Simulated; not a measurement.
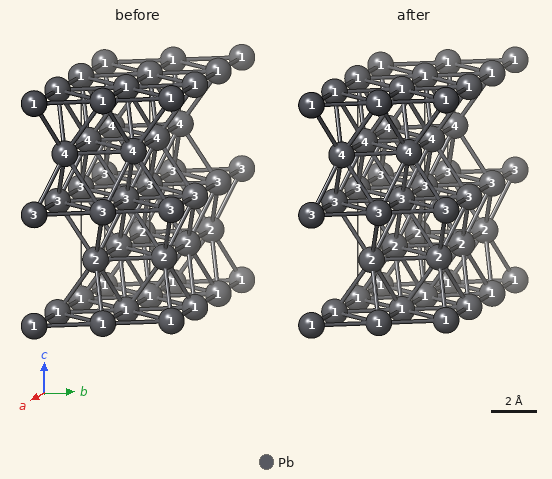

The structure of crystalline Pb (set up in P6_3/mmc) before (left) and after (right) a relaxation, at one scale.

The picture is a ball-and-stick view of the cell of the calculation, repeated 3 × 2 × 1 with one cell outlined, seen slightly off an axis.

Case: relaxed at 50 GPa.

Theory: DFT r2SCAN, scalar-relativistic, plane waves, PAW.

Input
```yaml
crystal:
  lattice:
    - [3.1272961128, 0.0, 0.0]
    - [-1.5636480564, 2.7083178788, 0.0]
    - [0.0, 0.0, 10.2057398821]
  atoms:
    - { symbol: Pb, position: [0.0, 0.0, 0.0] }
    - { symbol: Pb, position: [0.3333333333, 0.6666666667, 0.25] }
    - { symbol: Pb, position: [0.0, 0.0, 0.5] }
    - { symbol: Pb, position: [0.6666666667, 0.3333333333, 0.75] }
basis:
  ecutwfc: 500
kpoints:
  mp_grid: { grid: [18, 18, 4] }
hamiltonian:
  xc: r2scan
scf:
  occupations: { method: gaussian, width: 0.1 }
output:
  forces: true
  stress: true
  eigenvalues: true
relax:
  adjacent_minimum: "off"
  f_tol: 0.008
  max_steps: 50
  cell: { stress_tol: 0.08, p_target: 50.0 }
```

Launched with:
```bash
dft run input.yaml --threads 1 --pin off --max-ram 2560MiB --backend cpu --events-out ev --progress --plain --runs-dir out
```

Question: Summarise the run.

Answer: The energy rises by 294 meV per atom in 2 accepted moves (4 points after the start). With the target pressure of 50 GPa, the enthalpy E + pV changes by −40.0 meV per atom. All forces vanish by symmetry, so only the cell relaxes. The pressure goes from 38.70 to 49.98 GPa. The line search rejected the trial step at point 1 of the run, counted from 0. The SCF was repeated once at an unchanged geometry on a basis and grid sized afresh for the cell, which shifted the energy by 0.1 meV per atom at most. The atoms keep their places relative to the cell (all moves are under 0.005 Å). The volume changes by −4.9 %, with a = b 3.127 → 3.066 Å (−2.0 %), c 10.206 → 10.094 Å (−1.1 %). Some distances before and after: Pb1–Pb1 3.127 → 3.066 Å, Pb1–Pb2 3.126 → 3.082 Å. The space group stays P6_3/mmc (No. 194).

Run time: the run behind this (4 atoms in its input) needed 1.7 min on one thread of Intel Xeon Platinum 8559C (Emerald Rapids), with a peak memory of 0.81 GiB. The host was shared, so the time is rough. The program was a development build.
